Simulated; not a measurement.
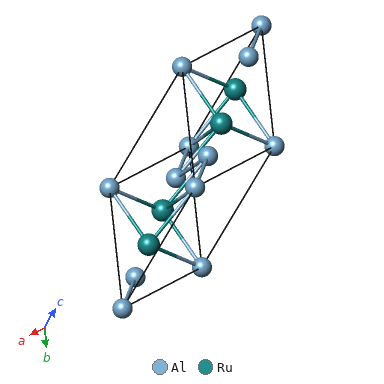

System: Al₃Ru₂, space group I4/mmm (No. 139). The picture shows the cell.

The given structure:
```xyz
5
Lattice="-1.5248 1.5248 7.0786 1.5248 -1.5248 7.0786 1.5248 1.5248 -7.0786" Properties=species:S:1:pos:R:3 pbc="T T T"
Al    0.0000    0.0000    0.0000
Al    0.0000    0.0000   11.4136
Al    0.0000    0.0000    2.7435
Ru    0.0000    0.0000    8.5728
Ru    0.0000    0.0000    5.5844
```

One of the inputs:
```
crystal:
  lattice:
    - [-1.5247516902, 1.5247516902, 7.0785687798]
    - [1.5247516902, -1.5247516902, 7.0785687798]
    - [1.5247516902, 1.5247516902, -7.0785687798]
  atoms:
    - { symbol: Al, position: [0.0, 0.0, 0.0] }
    - { symbol: Al, position: [0.806207367, 0.806207367, 0.0] }
    - { symbol: Al, position: [0.193792633, 0.193792633, 0.0] }
    - { symbol: Ru, position: [0.6055451019, 0.6055451019, 0.0] }
    - { symbol: Ru, position: [0.3944548981, 0.3944548981, 0.0] }
basis:
  ecutwfc: 420
kpoints:
  mp_grid: { grid: [16, 16, 16] }
hamiltonian:
  xc: lda
scf:
  occupations: { method: fermi_dirac, width: 0.15 }
output:
  eigenvalues: true
phonons:
  method: dfpt
  eigenvectors: true
```

Command:
```bash
dft run input.yaml --threads 2 --pin off --max-ram 6144MiB --backend cpu --events-out ev --progress --plain --runs-dir out
```

How it was computed, with an electronic-structure code: mode Grüneisen parameters, minus d ln(frequency) over d ln(volume), from cells at 0.98 and 1.02 times the rest volume with shape and atoms relaxed, modes matched by rank; plane waves with PAW datasets, Γ-centred k mesh. Level: LDA, no spin polarisation.

- wave cutoff: 420 eV
- k mesh: 16×16×16
- occupations: Fermi–Dirac
- smearing width: 0.15 eV
- phonon method: linear response
- q mesh: 1×1×1

Predict the mode Grüneisen parameters against frequency.

They run from 1.39 to 2.43; none is negative, so every mode shown stiffens under compression.

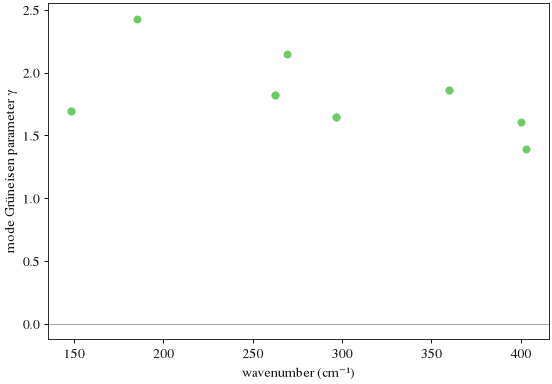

Keep in mind: metal sensitive to the k mesh.

Wall times, where recorded: LDA fixed-volume relaxation (2 runs, 5 atoms), 40 to 49 s each; LDA phonon run (2 runs), 6.8 to 6.9 min each. They ran on 2 threads of Intel Xeon 6975P-C (Granite Rapids). Each time covers all that its run computed. The hosts were shared with other jobs. The program was a development build.
